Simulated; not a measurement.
# AsRu (Pnma): further runs

Aim: see how the results for AsRu move with the level of theory and the settings. Levels: PBEsol, PBEsol+U. Tasks: band structure.

All numbers are computed with an electronic-structure code; they aren't measurements. Logs are shortened: lines on timing, memory, paths and dates and some standing lists are left out, and cuts for length are marked.

## (1) Starting point

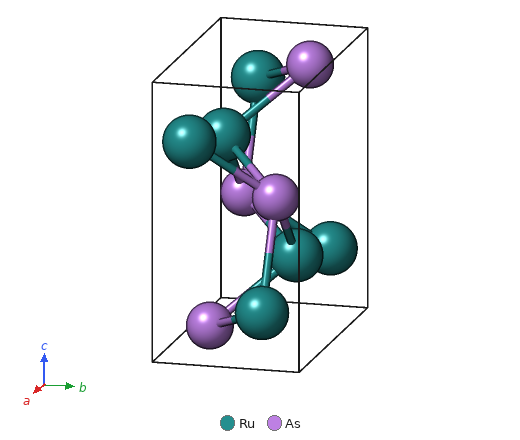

The structure, seen slightly off an axis (ruthenium teal, arsenic purple).

The cell is a database's computed one.

## (2) Band structure, PBEsol

input.yaml reads:

```yaml
crystal:
  lattice:
    - [5.7315034, 0.0, 0.0]
    - [0.0, 3.34277818, 0.0]
    - [0.0, 0.0, 6.36869092]
  atoms:
    - { symbol: Ru, position: [0.00542911, 0.75, 0.20446356] }
    - { symbol: Ru, position: [0.99457089, 0.25, 0.79553644] }
    - { symbol: Ru, position: [0.50542911, 0.75, 0.29553644] }
    - { symbol: Ru, position: [0.49457089, 0.25, 0.70446356] }
    - { symbol: As, position: [0.80377985, 0.75, 0.56990481] }
    - { symbol: As, position: [0.19622015, 0.25, 0.43009519] }
    - { symbol: As, position: [0.30377985, 0.75, 0.93009519] }
    - { symbol: As, position: [0.69622015, 0.25, 0.06990481] }
hamiltonian:
  xc: pbesol
  pseudopotentials: { kind: paw }
kpoints:
  mp_grid: { grid: [5, 8, 4] }
  band_path:
    path:
      - [[0.0, 0.0, 0.0], [0.0, -0.5, 0.0], [-0.5, -0.5, 0.0], [-0.5, 0.0, 0.0], [0.0, 0.0, 0.0], [0.0, 0.0, -0.5], [0.0, -0.5, -0.5], [-0.5, -0.5, -0.5], [-0.5, 0.0, -0.5], [0.0, 0.0, -0.5]]
      - [[-0.5, 0.0, 0.0], [-0.5, 0.0, -0.5]]
      - [[0.0, -0.5, -0.5], [0.0, -0.5, 0.0]]
      - [[-0.5, -0.5, 0.0], [-0.5, -0.5, -0.5]]
    npoints: 10
scf:
  occupations: { method: fermi_dirac, width: 0.05 }
  n_extra_bands: 20
output:
  forces: true
  stress: true
  eigenvalues: true
  fatbands: true
```

Potentials or basis: built-in PAW.

The run is started by

```sh
dft run input.yaml --threads 4 --pin off --max-ram 11264MiB --backend cpu --events-out ev --progress --plain --runs-dir out
```

The program printed:

```text
Warning: RAYON_NUM_THREADS=4 ignored (pool sized by the plan → 4); use --threads N
scf.n_extra_bands = 20 over 62 filled bands (N_el = 124.0): the run solves 82 bands
Engine: dft, aarch64-unknown-linux-gnu
Pseudopotentials: kind: paw
Pseudopotential: Ru, paw, valence charge 16, recommended cutoff 420 eV (normal), Ru.paw
Pseudopotential: As, paw, valence charge 15, recommended cutoff 420 eV (normal), As.paw
Functional definition: PBEsol
  exchange = pbesol_x
  correlation = pbesol_c
Crystal: 8 atoms, lattice volume = 122.019 Å³
Basis set: ecut = 420 eV, 2401 PW (Γ), exchange–correlation on 80×48×90 points (8 copies of the dense FFT grid, shifted against one another)
Bands: 82, of which v1, the nominal top of the filled ones, is band 62 counted from 1 (61 counted from 0)
Symmetry: 8 space group operations
Space group: Pnma (ITA 62), of the structure as read, at distance tolerance 5.0e-5 Å
k-points: 45 of 160
Non-local potential: Ru, projectors of the file, l = 0: 3, l = 1: 2, l = 2: 2, l = 3: 1
Non-local potential: As, projectors of the file, l = 0: 2, l = 1: 2, l = 2: 3, l = 3: 1
PAW form: soft (Blöchl's): semilocal exchange-correlation on the pseudo side does not see the compensation charge
PAW frozen core: Ru, regenerated for the run's functional, and the local potential with it (the file was generated under x = pbe(κ = 0.804, μ = 0.2195149727645171), c = pbe(β = 0.06672455060314922))
PAW frozen core: As, regenerated for the run's functional, and the local potential with it (the file was generated under x = pbe(κ = 0.804, μ = 0.2195149727645171), c = pbe(β = 0.06672455060314922))
PAW one-centre angular grid: Ru, 590 points (default); XC on 64 Gauss nodes
PAW one-centre angular grid: As, 590 points (default); XC on 64 Gauss nodes
Initial density: superposition of atomic densities (neutral atoms: chi_scale 0, normalization atom), corrected by the library's trained network
Initial wavefunctions: pseudopotential atomic-orbital guess
Functional: x = pbesol(κ = 0.804, μ = 0.12345679012345678), c = pbesol(β = 0.046)
SCF iter   1: F=—  HF=-42520.300556 eV  |F-HF|=—  |Δ(HF+E_count)|=         —  Δρ=6.76e-3  dr2=2.80e-2  ethr=1.77e-3  ⟨swp⟩=5.4  Hψ=13119  notcnv=0  defer=37
preconditioner: auto → Kerker (q_TF=auto, 2.736 Å⁻¹)  [metal: Δε(μ)=0.012 eV  Ē_g=9.927 eV  σ=0.050 eV  W_gap=0.06  n_scr=42 (ndim 8)  ℏωp=24.2 eV  f_vac=0.000  D(μ)=6.89/eV (n_scr^D=72)]
SCF iter   2: F=—  HF=-42520.294987 eV  |F-HF|=—  |Δ(HF+E_count)|=   5.57e-3  Δρ=3.31e-3  dr2=7.34e-3  ethr=2.26e-5  ⟨swp⟩=2.9  Hψ=7425  notcnv=0  defer=317
SCF iter   3: F=—  HF=-42520.293459 eV  |F-HF|=—  |Δ(HF+E_count)|=   1.53e-3  Δρ=8.04e-4  dr2=8.91e-4  ethr=5.92e-6  ⟨swp⟩=2.2  Hψ=4662  notcnv=0  defer=317
SCF iter   4: F=—  HF=-42520.293292 eV  |F-HF|=—  |Δ(HF+E_count)|=   1.67e-4  Δρ=3.39e-4  dr2=2.06e-4  ethr=7.18e-7  ⟨swp⟩=2.0  Hψ=4708  notcnv=0  defer=317
SCF iter   5: F=—  HF=-42520.293243 eV  |F-HF|=—  |Δ(HF+E_count)|=   4.97e-5  Δρ=7.79e-5  dr2=6.23e-6  ethr=1.66e-7  ⟨swp⟩=2.0  Hψ=4282  notcnv=0  defer=317
SCF iter   6: F=—  HF=-42520.293288 eV  |F-HF|=—  |Δ(HF+E_count)|=   4.56e-5  Δρ=1.82e-5  dr2=4.58e-7  ethr=5.03e-9  ⟨swp⟩=2.4  Hψ=5584  notcnv=0  defer=317
SCF iter   7: F=-42520.293288 eV  HF=-42520.293288 eV  |F-HF|=5.94e-9  |Δ(HF+E_count)|=   2.56e-9  Δρ=5.29e-6  dr2=3.46e-8  ethr=8.06e-11  ⟨swp⟩=8.6  Hψ=16554  notcnv=0
SCF 1 converged in 7 iterations: F = -42520.293288 eV  dr2 = 3.46e-8
NSCF: frozen V_eff on 124 k-points
SCF converged after 7 iterations
Free energy (F): -42520.293288 eV
Harris-Foulkes:  -42520.293288 eV  (|F-HF|=5.94e-9)
Internal energy: -42520.239440 eV  (E = F + TS)
E sigma→0 (E₀):  -42520.266364 eV
Entropy (-TS):   -0.053849 eV (-6.731 meV/atom)
Fermi energy:    18.207603 eV
--- Per-component energies (eV) ---
  E_band       = -1022.288210
  E_kinetic    = 2485.969664
  E_local      = -11126.757924  (includes V_loc(G=0)·N_el)
  E_nonlocal   = -1276.579516
  E_hartree    = 5078.322917
  E_xc         = -1075.672258
  E_vxc        = -1276.236251  (∫ρ·V_xc dr)
  E_paw        = -20782.856584  (= ΣΔE_a)
  E_vpaw       = 14.672166  (= ΣTr[D̂ρ^β])
  E_aug_tail   = -0.000756  (compensation charges beyond the density's cutoff)
  E_ewald      = -15827.543882
  E_core_change = 4.878899  (= ΣΔE_core)
  E_smearing   = -0.053849  (= −TS)
  E_closure    = 0.000000  (closes the sum)
  Σ components = -42520.293288   (vs F -42520.293288, Δ=0.00e0)
--- Forces (eV/Å), atoms counted from 1 ---
  atom   1  Ru    -0.09661018    -0.00000000    -0.10792742
  atom   2  Ru     0.09661018     0.00000000     0.10792742
  atom   3  Ru    -0.09661018     0.00000000     0.10792742
  atom   4  Ru     0.09661018    -0.00000000    -0.10792742
  atom   5  As    -0.04592874    -0.00000000    -0.01607411
  atom   6  As     0.04592874     0.00000000     0.01607411
  atom   7  As    -0.04592874     0.00000000     0.01607411
  atom   8  As     0.04592874    -0.00000000    -0.01607411
  max |Σ_I F_I| component: 1.39e-17 eV/Å
--- Stress (GPa, compression-positive) ---
       -4.831885       0.000000       0.000000
        0.000000      -4.031563       0.000000
        0.000000       0.000000      -3.463231
  P = ⅓ Tr σ = -4.1089 GPa (-41.089 kbar)
--- Band table (eV; the first three rows and the last of 45) ---
  k-point 0: bands = ["-54.1813", "-54.1711", "-54.1595", "-54.1497", "-24.4673", "-24.4512", "-24.2754", "-24.2679", "-24.2297", "-24.2199", "-24.2059", "-24.1995", "-24.1866", "-24.1726", "-24.1722", "-24.1502", "-18.0111", "-18.0097", "-18.0020", "-18.0001", "-17.9970", "-17.9956", "-17.9847", "-17.9843", "-17.9540", "-17.9458", "-17.9457", "-17.9442", "-17.9429", "-17.9418", "-17.9415", "-17.9400", "-17.9359", "-17.9330", "-17.9282", "-17.9269", "3.9992", "5.8500", "6.6185", "7.2050", "11.1465", "11.3229", "13.1837", "13.2401", "13.7898", "13.8033", "13.8702", "14.0958", "14.3050", "14.8760", "15.5961", "15.8379", "16.0454", "16.0802", "16.2638", "16.3240", "16.7425", "17.0749", "17.3185", "17.3689", "17.5282", "17.8083", "17.9066", "18.9789", "19.4358", "20.4055", "20.6335", "20.8066", "20.8347", "22.4629", "23.2047", "23.6560", "24.0731", "24.3193", "24.3776", "26.1237", "26.5938", "27.5140", "27.7391", "27.7663", "27.9759", "29.1829"]
  k-point 1: bands = ["-54.1802", "-54.1733", "-54.1573", "-54.1508", "-24.4650", "-24.4536", "-24.2725", "-24.2672", "-24.2277", "-24.2168", "-24.2136", "-24.1945", "-24.1912", "-24.1747", "-24.1681", "-24.1535", "-18.0108", "-18.0098", "-18.0017", "-18.0003", "-17.9967", "-17.9958", "-17.9847", "-17.9844", "-17.9530", "-17.9475", "-17.9454", "-17.9441", "-17.9429", "-17.9424", "-17.9409", "-17.9401", "-17.9356", "-17.9336", "-17.9279", "-17.9270", "4.1980", "5.4406", "6.7836", "7.1470", "11.0063", "12.2648", "12.5389", "13.2616", "13.6022", "13.9234", "14.1031", "14.1417", "14.4233", "14.8544", "15.1587", "15.7635", "15.9006", "15.9238", "16.3810", "16.3842", "16.7299", "16.8130", "16.8160", "17.4281", "17.5362", "17.7274", "18.7957", "19.0067", "19.7018", "20.1672", "20.4387", "20.7561", "21.4329", "22.5674", "22.5812", "23.7622", "24.2799", "24.8638", "25.1672", "26.0311", "26.8902", "27.0845", "27.2942", "27.4350", "28.1650", "28.9544"]
  k-point 2: bands = ["-54.1772", "-54.1772", "-54.1536", "-54.1536", "-24.4593", "-24.4593", "-24.2680", "-24.2680", "-24.2220", "-24.2220", "-24.2076", "-24.2076", "-24.1816", "-24.1816", "-24.1607", "-24.1607", "-18.0102", "-18.0102", "-18.0010", "-18.0010", "-17.9962", "-17.9962", "-17.9846", "-17.9846", "-17.9504", "-17.9504", "-17.9446", "-17.9446", "-17.9428", "-17.9428", "-17.9404", "-17.9404", "-17.9347", "-17.9347", "-17.9273", "-17.9273", "4.7412", "4.7412", "6.9942", "6.9942", "11.5612", "11.5612", "13.2884", "13.2884", "13.8181", "13.8181", "14.1318", "14.1318", "14.4089", "14.4089", "15.2849", "15.2849", "15.8000", "15.8000", "16.2620", "16.2620", "16.7388", "16.7388", "17.0521", "17.0521", "17.6066", "17.6066", "19.6089", "19.6089", "20.0015", "20.0015", "20.0520", "20.0520", "22.3544", "22.3544", "23.0757", "23.0757", "25.1859", "25.1859", "25.3792", "25.3792", "26.7633", "26.7633", "28.0587", "28.0587", "28.0821", "28.0821"]
  k-point 44: bands = ["-54.1653", "-54.1653", "-54.1587", "-54.1587", "-24.3731", "-24.3731", "-24.3078", "-24.3078", "-24.2844", "-24.2844", "-24.2677", "-24.2677", "-24.1899", "-24.1899", "-24.1809", "-24.1809", "-18.0045", "-18.0045", "-18.0042", "-18.0042", "-17.9875", "-17.9875", "-17.9872", "-17.9872", "-17.9474", "-17.9474", "-17.9468", "-17.9468", "-17.9422", "-17.9422", "-17.9414", "-17.9414", "-17.9262", "-17.9262", "-17.9259", "-17.9259", "6.6322", "6.6322", "6.7989", "6.7989", "11.4168", "11.4168", "11.9159", "11.9159", "13.6994", "13.6994", "14.0881", "14.0881", "14.3605", "14.3605", "14.3885", "14.3885", "15.8258", "15.8258", "16.2310", "16.2310", "17.2458", "17.2458", "17.4289", "17.4289", "18.1854", "18.1854", "18.2145", "18.2145", "20.2131", "20.2131", "20.8804", "20.8804", "21.6511", "21.6511", "21.8981", "21.8981", "23.1062", "23.1062", "24.1391", "24.1391", "26.5644", "26.5644", "26.8312", "26.8312", "29.1567", "29.1567"]
```

Wall time 25 s (4 threads of Arm Neoverse V1, shared host); peak memory 0.89 GiB.

What came out:

| Item | Value |
| --- | --- |
| Free energy | -42520.2933 eV |
| Pressure | -4.1 GPa |
| Largest force | 0.145 eV/Å |
| Band gap on the k mesh | none (metal or under the smearing width) |

Forces in eV/Å, atoms in the order of the input:
```
Ru  -0.097  0.000 -0.108
Ru   0.097  0.000  0.108
Ru  -0.097  0.000  0.108
Ru   0.097  0.000 -0.108
As  -0.046  0.000 -0.016
As   0.046  0.000  0.016
As  -0.046  0.000  0.016
As   0.046  0.000 -0.016
```

Levels at the corners of the path, in eV from the Fermi level:
| point | band 58 | band 59 | band 60 | band 61 | band 62 | band 63 | band 64 | band 65 | band 66 | band 67 |
| --- | --- | --- | --- | --- | --- | --- | --- | --- | --- | --- |
| Γ | -1.13 | -0.89 | -0.84 | -0.68 | -0.40 | -0.30 | 0.77 | 1.23 | 2.20 | 2.43 |
| X | -1.19 | -0.82 | -0.82 | -0.12 | -0.12 | 0.17 | 0.17 | 1.41 | 1.41 | 2.22 |
| S | -0.43 | -0.43 | -0.43 | 0.01 | 0.01 | 0.01 | 0.01 | 1.49 | 1.49 | 1.49 |
| Y | -1.50 | -0.76 | -0.76 | -0.65 | -0.65 | 0.42 | 0.42 | 2.32 | 2.32 | 2.48 |
| Γ | -1.13 | -0.89 | -0.84 | -0.68 | -0.40 | -0.30 | 0.77 | 1.23 | 2.20 | 2.43 |
| Z | -1.47 | -1.16 | -1.16 | -0.60 | -0.60 | 1.40 | 1.40 | 1.79 | 1.79 | 1.84 |
| U | -1.25 | -0.89 | -0.89 | -0.03 | -0.03 | 0.00 | 0.00 | 1.28 | 1.28 | 2.07 |
| R | -0.85 | -0.85 | -0.85 | -0.01 | -0.01 | -0.01 | -0.01 | 2.44 | 2.44 | 2.44 |
| T | -1.57 | -1.07 | -1.07 | -0.40 | -0.40 | 1.31 | 1.31 | 1.38 | 1.38 | 3.32 |
| Z | -1.47 | -1.16 | -1.16 | -0.60 | -0.60 | 1.40 | 1.40 | 1.79 | 1.79 | 1.84 |
| Y | -1.50 | -0.76 | -0.76 | -0.65 | -0.65 | 0.42 | 0.42 | 2.32 | 2.32 | 2.48 |
| T | -1.57 | -1.07 | -1.07 | -0.40 | -0.40 | 1.31 | 1.31 | 1.38 | 1.38 | 3.32 |
| U | -1.25 | -0.89 | -0.89 | -0.03 | -0.03 | 0.00 | 0.00 | 1.28 | 1.28 | 2.07 |
| X | -1.19 | -0.82 | -0.82 | -0.12 | -0.12 | 0.17 | 0.17 | 1.41 | 1.41 | 2.22 |
| S | -0.43 | -0.43 | -0.43 | 0.01 | 0.01 | 0.01 | 0.01 | 1.49 | 1.49 | 1.49 |
| R | -0.85 | -0.85 | -0.85 | -0.01 | -0.01 | -0.01 | -0.01 | 2.44 | 2.44 | 2.44 |

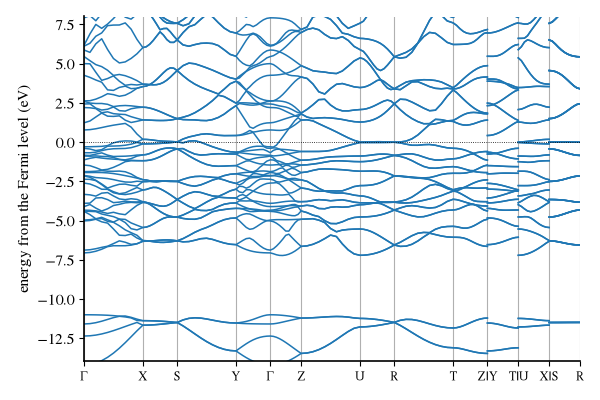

Bands along the path. Deeper bands lie below the picture.

Caveat: the PAW data sets come from PBE, with cores solved anew for the run's functional, which leaves a small shift of forces and pressure.

## (3) Band structure, PBEsol+U

Changes to input.yaml since step 2:

```diff
@@ -17,2 +17,3 @@
   pseudopotentials: { kind: paw }
+  hubbard: { sites: [{ species: Ru, l: d, u_eff: 1.0 }] }
 kpoints:
@@ -33,2 +34,2 @@
   eigenvalues: true
-  fatbands: true
+  fatbands: false
```

Potentials or basis: built-in PAW.

The run is started by

```sh
dft run input.yaml --threads 4 --pin off --max-ram 11264MiB --backend cpu --events-out ev --progress --plain --runs-dir out
```

The program printed:

```text
Warning: RAYON_NUM_THREADS=4 ignored (pool sized by the plan → 4); use --threads N
Ru: projections on atomic orbitals take those of the free atom [Ar 3d10] 4s2 4p6 4d7 5s1, of charge +0.00 (hamiltonian.pseudopotentials.projection_atoms); the dataset's partial waves leave at most 8.1e-6 of an orbital's norm unspanned inside its sphere
[... 81 lines left out ...]
  k-point 2: bands = ["-54.0391", "-54.0391", "-54.0156", "-54.0156", "-24.3317", "-24.3317", "-24.1326", "-24.1326", "-24.0950", "-24.0950", "-24.0772", "-24.0772", "-24.0543", "-24.0543", "-24.0300", "-24.0300", "-18.0969", "-18.0969", "-18.0876", "-18.0876", "-18.0826", "-18.0826", "-18.0713", "-18.0713", "-18.0347", "-18.0347", "-18.0291", "-18.0291", "-18.0275", "-18.0275", "-18.0249", "-18.0249", "-18.0185", "-18.0185", "-18.0113", "-18.0113", "4.7053", "4.7053", "6.9281", "6.9281", "11.5186", "11.5186", "13.1975", "13.1975", "13.7341", "13.7341", "14.0471", "14.0471", "14.2899", "14.2899", "15.1573", "15.1573", "15.5817", "15.5817", "16.1526", "16.1526", "16.5557", "16.5557", "16.8984", "16.8984", "17.3859", "17.3859", "19.5501", "19.5501", "19.9412", "19.9412", "19.9722", "19.9722", "22.3174", "22.3174", "23.0323", "23.0323", "25.1796", "25.1796", "25.3777", "25.3777", "26.7698", "26.7698", "28.0520", "28.0520", "28.0805", "28.0805"]
  k-point 44: bands = ["-54.0272", "-54.0272", "-54.0205", "-54.0205", "-24.2443", "-24.2443", "-24.1769", "-24.1769", "-24.1573", "-24.1573", "-24.1413", "-24.1413", "-24.0576", "-24.0576", "-24.0495", "-24.0495", "-18.0909", "-18.0909", "-18.0907", "-18.0907", "-18.0741", "-18.0741", "-18.0737", "-18.0737", "-18.0318", "-18.0318", "-18.0311", "-18.0311", "-18.0268", "-18.0268", "-18.0259", "-18.0259", "-18.0102", "-18.0102", "-18.0098", "-18.0098", "6.5634", "6.5634", "6.7381", "6.7381", "11.3350", "11.3350", "11.8519", "11.8519", "13.6000", "13.6000", "13.9897", "13.9897", "14.2883", "14.2883", "14.3043", "14.3043", "15.6628", "15.6628", "16.0331", "16.0331", "17.0698", "17.0698", "17.2559", "17.2559", "18.0593", "18.0593", "18.0939", "18.0939", "20.1521", "20.1521", "20.8407", "20.8407", "21.6022", "21.6022", "21.8674", "21.8674", "23.1031", "23.1031", "24.1367", "24.1367", "26.5803", "26.5803", "26.8453", "26.8453", "29.1616", "29.1616"]
Occupation matrices written to <dir>
```

bands.tsv:

```text
[... 151 lines left out ...]
```

It took 22 s on 4 threads of Arm Neoverse V1, shared host; peak memory 1.3 GiB.

Results:

| Quantity | Value |
| --- | --- |
| Free energy | -42516.6864 eV |
| Pressure | -4.7 GPa |
| Largest force | 0.053 eV/Å |
| Band gap on the k mesh | none (metal or under the smearing width) |

Forces in eV/Å, atoms in the order of the input:
```
Ru  -0.053  0.000 -0.003
Ru   0.053  0.000  0.003
Ru  -0.053  0.000  0.003
Ru   0.053  0.000 -0.003
As   0.002  0.000 -0.012
As  -0.002  0.000  0.012
As   0.002  0.000  0.012
As  -0.002  0.000 -0.012
```

Stress tensor (GPa, compression positive):
```
-5.34  0.00  0.00
 0.00 -4.64  0.00
 0.00  0.00 -4.25
```

Levels at the corners of the path, in eV from the Fermi level:
```tsv
point	band 58	band 59	band 60	band 61	band 62	band 63	band 64	band 65	band 66	band 67
Γ	-1.08	-0.99	-0.91	-0.60	-0.49	-0.31	0.83	1.29	2.29	2.50
X	-1.30	-0.83	-0.83	-0.13	-0.13	0.19	0.19	1.45	1.45	2.28
S	-0.41	-0.41	-0.41	-0.01	-0.01	-0.01	-0.01	1.55	1.55	1.55
Y	-1.64	-0.79	-0.79	-0.71	-0.71	0.49	0.49	2.39	2.39	2.55
Γ	-1.08	-0.99	-0.91	-0.60	-0.49	-0.31	0.83	1.29	2.29	2.50
Z	-1.52	-1.18	-1.18	-0.69	-0.69	1.47	1.47	1.86	1.86	1.89
U	-1.30	-0.93	-0.93	-0.02	-0.02	-0.02	-0.02	1.32	1.32	2.13
R	-0.90	-0.90	-0.90	-0.01	-0.01	-0.01	-0.01	2.52	2.52	2.52
T	-1.71	-1.15	-1.15	-0.39	-0.39	1.37	1.37	1.47	1.47	3.41
Z	-1.52	-1.18	-1.18	-0.69	-0.69	1.47	1.47	1.86	1.86	1.89
Y	-1.64	-0.79	-0.79	-0.71	-0.71	0.49	0.49	2.39	2.39	2.55
T	-1.71	-1.15	-1.15	-0.39	-0.39	1.37	1.37	1.47	1.47	3.41
U	-1.30	-0.93	-0.93	-0.02	-0.02	-0.02	-0.02	1.32	1.32	2.13
X	-1.30	-0.83	-0.83	-0.13	-0.13	0.19	0.19	1.45	1.45	2.28
S	-0.41	-0.41	-0.41	-0.01	-0.01	-0.01	-0.01	1.55	1.55	1.55
R	-0.90	-0.90	-0.90	-0.01	-0.01	-0.01	-0.01	2.52	2.52	2.52
```

Eigenvalues of the final occupation matrices:
```tsv
site	spin	trace	eigenvalues
site 1	1	3.75	0.66 0.66 0.72 0.85 0.87
site 2	1	3.75	0.66 0.66 0.72 0.85 0.87
site 3	1	3.75	0.66 0.66 0.72 0.85 0.87
site 4	1	3.75	0.66 0.66 0.72 0.85 0.87
```

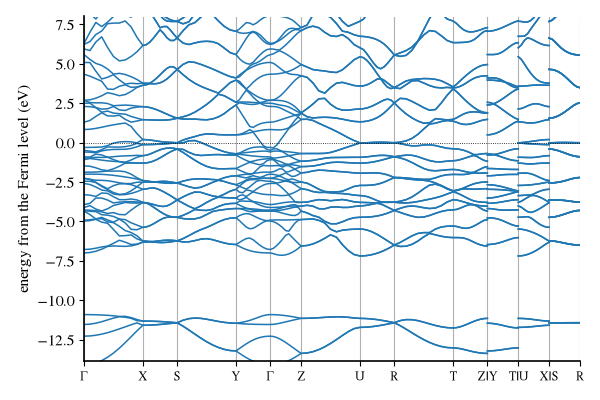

Bands along the path. Deeper bands lie below the picture.

Caveat: U without spin polarisation on a metal has little footing; the PAW data sets come from PBE, with cores solved anew for the run's functional, which leaves a small shift of forces and pressure; the U is typed as a test and isn't derived for this compound.

(Continued in part 2 of 2.)
